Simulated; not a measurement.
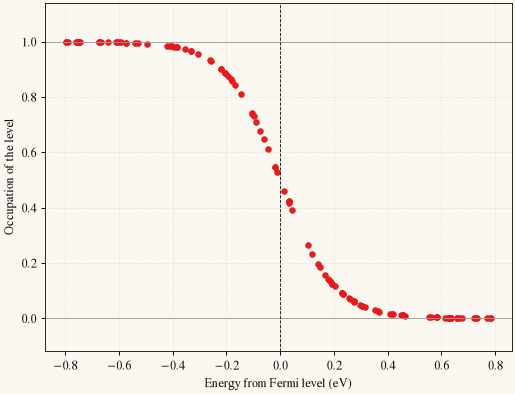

Occupations of the one-electron levels of the k mesh against their energy, from a run on Sc6FeTe2, space group P-62m (No. 189), 9 atoms in the cell, with the program.

Question: Which smearing scheme was used (Fermi-Dirac, Gaussian, Methfessel-Paxton or cold), and about what width?

Answer: Fermi-Dirac smearing with a width of 0.1 eV. The occupations stay between 0 and 1 and have long exponential tails; the slope at the Fermi level is 1/(4 × width).

Cost: the run behind this (9 atoms in its input) took 4.1 min (wall time) on one thread of Arm Neoverse V2. The host was shared, so the time is rough. The program was a development build.
